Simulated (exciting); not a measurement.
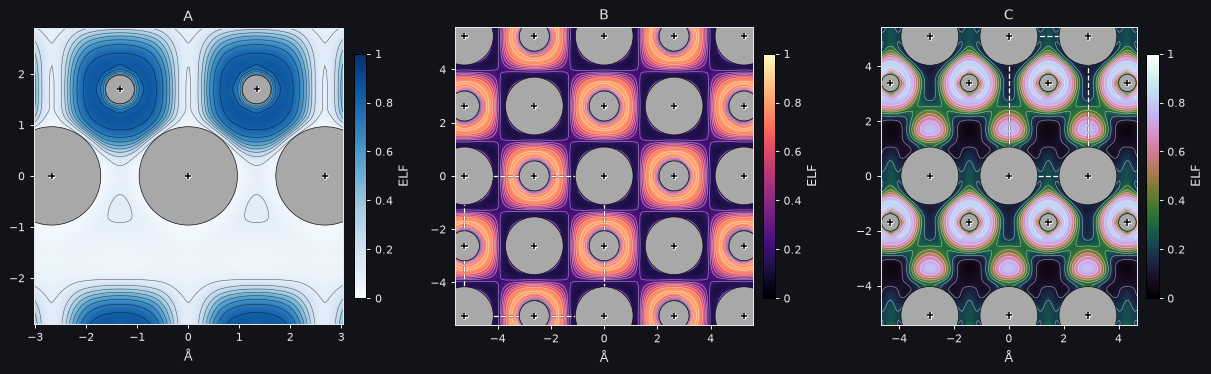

The electron localisation function of 3 systems, each on a plane through atoms (crosses mark nuclei in the plane; grey discs cover the cores).

Method: exciting sodium, Kohn-Sham DFT of a periodic cell, LDA, all-electron LAPW+lo, shipped species files.

System 1: MgO, the (110) plane of the conventional cell. Space group P-6m2; a cell that goes back to a database of computed crystals (as listed there, or changed since), not necessarily the ambient phase.

System 2: TaN, the (110) plane of the conventional cell. Space group P-6m2.

System 3: ZrS, the (100) plane of the conventional cell. Space group Fm-3m.

```
CELL_PARAMETERS angstrom
5.25000 0.00000 0.00000
0.00000 5.25000 0.00000
0.00000 0.00000 5.25000
ATOMIC_POSITIONS crystal
Zr 0.00000 0.00000 0.00000
Zr 0.50000 0.50000 0.00000
Zr 0.50000 0.00000 0.50000
Zr 0.00000 0.50000 0.50000
S 0.50000 0.00000 0.00000
S 0.00000 0.50000 0.00000
S 0.00000 0.00000 0.50000
S 0.50000 0.50000 0.50000
```

> Which map belongs to which system?

Panel A is system 1, MgO: the plane holds Mg and O. Mg–O (2.16 Å): the ELF peaks at about 0.85 in the valence shell of O, 0.6 Å from its nucleus, and is about 0.35 at the midpoint: a closed-shell, largely ionic contact. Panel B is system 3, ZrS: the plane holds Zr and S. Zr–S (2.62 Å): the ELF peaks at about 0.80 in the valence shell of S, 0.9 Å from its nucleus, and is about 0.25 at the midpoint (no shared electron pair shows on this line). Panel C is system 2, TaN: the plane holds Ta and N. Ta–N (2.23 Å): the ELF peaks at about 0.80 in the valence shell of N, 0.6 Å from its nucleus, and is about 0.20 at the midpoint: no localised pair shows between them.

Cost: 3 timed runs behind this (LDA single point; inputs of 2 atoms) took 37 s to 4.5 min of wall time each, on one thread of Arm Neoverse V1 or Arm Neoverse V2. Launch command: `OMP_NUM_THREADS=1 exciting_smp`. The hosts were shared, so the times are rough.
